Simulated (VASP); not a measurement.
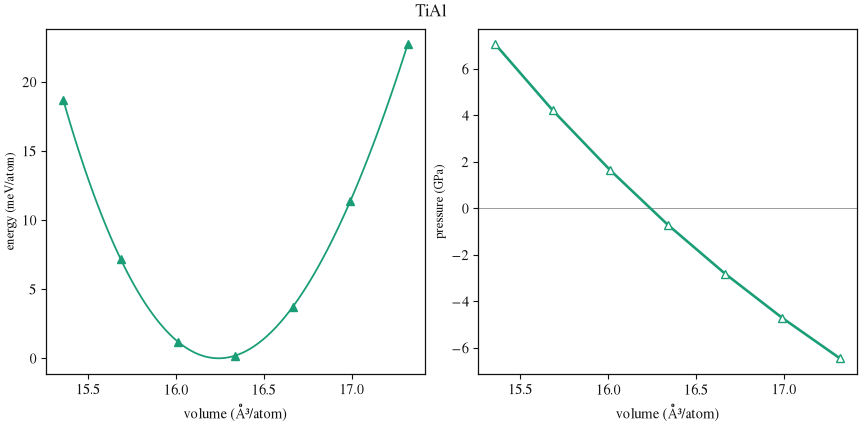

How it was computed, with VASP 6.6.1: plane-wave DFT, no spin polarisation; energies at scaled volumes of the given cell, shape and fractions fixed, counted from the fit's minimum, third-order Birch-Murnaghan fit. Level: PBE.

k mesh 9×9×7; occupations Fermi–Dirac; smearing width 0.05 eV; potentials VASP PAW PBE potentials, recommended; wave cutoff 520 eV.

Cell as given: a = 2.837 Å, b = 2.837 Å, c = 4.059 Å, α = 90.00°, β = 90.00°, γ = 90.00°; 2 atoms.

Caption: Energy and pressure against volume for TiAl, space group P4/mmm (No. 123).

A third-order Birch–Murnaghan fit gives V0 = 16.24 Å³/atom, B0 = 114 GPa and B′ = 3.9. The energy is 18.71 meV/atom at volume 15.36 Å³/atom and 22.71 meV/atom at 17.32 Å³/atom; the lowest computed point is at volume 16.34 Å³/atom (0.19 meV/atom). The pressure falls from 7.05 GPa at volume 15.36 Å³/atom to −6.45 GPa at 17.32 Å³/atom, and changes sign near 16.24 Å³/atom.

Keep in mind: the atomic fractions, and in a volume scan the shape, are frozen while scaling, which makes layered, chain and framework solids too stiff.

Wall time of the runs with 2 atoms in the input: PBE single point, 40 s; PBE equation of state (7 runs), 34 s to 4.7 min each. They ran on one MPI rank of AMD EPYC 7R43 (Zen 3). Launch command: `mpirun -np 1 vasp_std > vasp.out`. Each time covers all that its run computed. The hosts were shared with other jobs.
